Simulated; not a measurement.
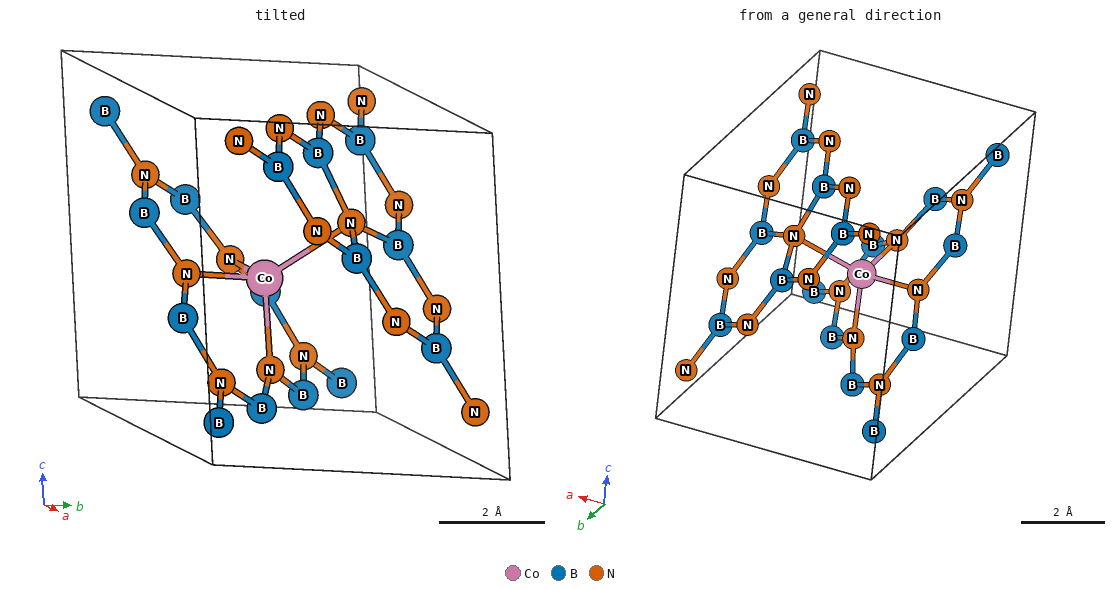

The crystal in a ball-and-stick representation, seen slightly off an axis and from a general direction. Thin lines show the supercell, with boundary atoms drawn in all their periodic places. The host is BN, in a cell of 32 sites, and the cell carries a charge of +1.

Which defect is modelled here, and what are its neighbours?

Cobalt on a boron site (a substitutional impurity). It is bonded to four N in a distorted tetrahedral arrangement at about 1.8 to 2.1 Å.

Level of theory and settings: unnamed code, DFT PBE+D3(BJ), scalar-relativistic, plane waves, PAW, plane-wave cutoff 420 eV, Brillouin-zone sampling on a 2×2×2 mesh, Gaussian smearing of 0.01 eV, collinear spins.

Does the calculation give a net moment?

Yes, a net moment of 1.0 μB per cell in this solution.

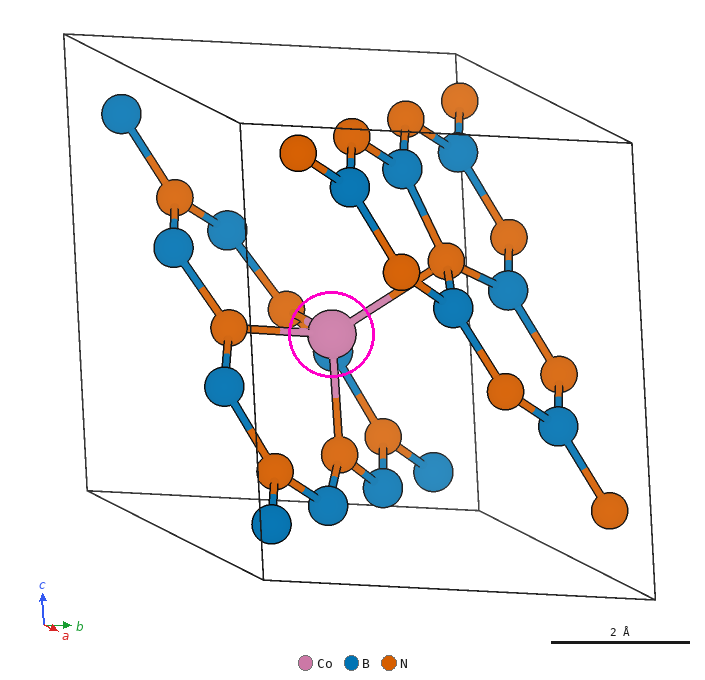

The same cell with a ring at the defect's site.

The atoms were relaxed in the host's cell with DFT PBE+D3(BJ), scalar-relativistic, plane waves, PAW.

Timing: the PBE+D3(BJ) relaxation behind this (32 atoms in its input) took 84 s of wall time on 4 threads of Arm Neoverse V2, with a peak memory of 0.95 GiB. The machine was shared with other jobs. The program was a development build.
